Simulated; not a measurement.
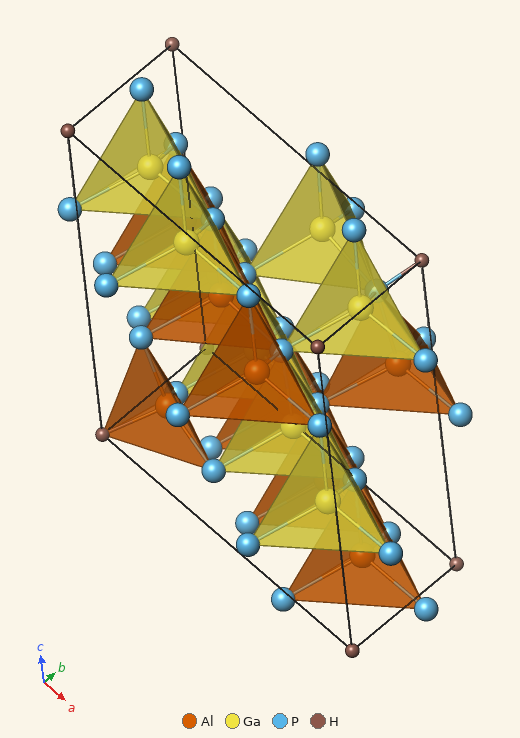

View slightly off an axis, drawn as a polyhedral model. The wireframe shows the simulation cell. Some atoms of the next cells are drawn as well.

Counted as bonded: Al–H up to 2.08 Å, Al–P up to 2.96 Å, Ga–P up to 2.98 Å, H–P up to 1.68 Å (cut-off distances).

The composition is Al₈Ga₈P₁₆H.

Q: What lies around Ga?

A: Each Ga has four P in a distorted tetrahedral arrangement.

Q: What is the topology of the bonding, in broad terms?

A: The bonds build a three-dimensional framework.

The structure comes from a structure listed in the Materials Project, repeated into a supercell with a point defect put in. The atoms were relaxed in a fixed cell with DFT PBE, scalar-relativistic, plane waves, PAW.

Run time: the PBE relaxation behind this (33 atoms in its input) took 4.9 min (wall time) on 4 threads of Arm Neoverse V2, with a peak memory of 1.9 GiB. The host was shared, and the program was a development build.
